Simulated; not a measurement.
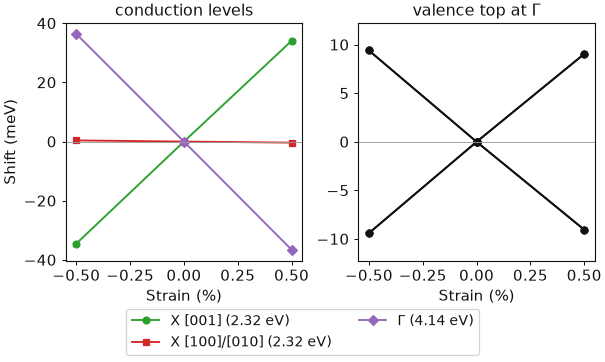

Shifts of the lowest conduction level at the points named, against the centre of the valence top at Γ (unstrained energies in the legend), and the splitting of that top about its centre. Directions are on the cubic axes.

System: zincblende BeSe, space group F-43m, 2 atoms in the primitive cell, in a cell relaxed beforehand; cubic a = 5.128 Å. Here the cell is stretched along z by ±0.5 %, with x and y held, and the atoms are carried along without relaxing. Method: PBEsol, built-in PAW set, spin-orbit coupling, no magnetisation, 8×8×8 k mesh, 420 eV cutoff.

**How fast does each conduction level move?**

For each 1 % of strain: +69 meV at X [001], −1 meV at X [100]/[010] and −73 meV at Γ.

**What shear deformation potential follows for the X valleys?**

For the X valleys E[001] − E[100] = Ξu (εzz − εxx), and the splitting is +69 meV for 1 %, so Ξu = 6.9 eV.

**How does the valence top split?**

The fourfold valence top splits at 37 meV for each 1 % of strain, into two pairs, which gives |b| = 1.85 eV from a splitting of 2|b| (εzz − εxx).

The PAW data sets were made with another functional. LDA, GGA and most meta-GGA functionals understate gaps.

Time and hardware: 3 timed runs behind this (inputs of 2 atoms) took 10 to 18 s of wall time each, on one thread of Arm Neoverse V1. Launch command: `dft run input.yaml --threads 1 --pin off --max-ram 3072MiB --backend cpu --events-out ev --progress --plain --runs-dir out`. The hosts were shared with other jobs. The program was a development build.
